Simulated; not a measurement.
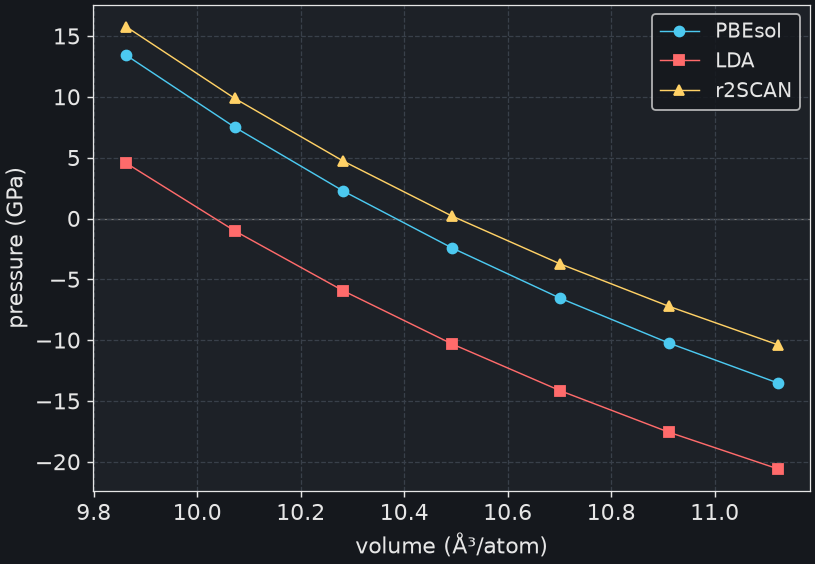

The figure shows the pressure against volume, with one curve for each functional, for Ni (space group Fm-3m).

How it was computed, with an electronic-structure code: all-electron LAPW DFT, collinear spins; energies at scaled volumes of the given cell, shape and fractions fixed, counted from the fit's minimum, third-order Birch-Murnaghan fit. All runs: collinear spin.

k mesh 13×13×13; occupations Fermi–Dirac; smearing width 0.05 eV; potentials all electron LAPW, scalar relativistic.

Tabulate the plotted points.

PBEsol:
```
volume (Å³/atom)  pressure (GPa)
            9.86           13.44
           10.07            7.52
           10.28            2.27
           10.49           -2.40
           10.70           -6.55
           10.91          -10.23
           11.12          -13.50
```

LDA:
```
volume (Å³/atom)  pressure (GPa)
            9.86            4.57
           10.07           -1.00
           10.28           -5.93
           10.49          -10.29
           10.70          -14.15
           10.91          -17.56
           11.12          -20.56
```

r2SCAN:
```
volume (Å³/atom)  pressure (GPa)
            9.86           15.78
           10.07            9.89
           10.28            4.73
           10.49            0.22
           10.70           -3.73
           10.91           -7.21
           11.12          -10.36
```

Wall-clock times: LDA equation of state, 49 s; PBEsol equation of state, 51 s; r2SCAN equation of state, 1.8 min. They ran on 2 threads of Intel Xeon Platinum 8488C (Sapphire Rapids). This isn't a like-for-like benchmark. The hosts were shared with other jobs. The program was a development build.
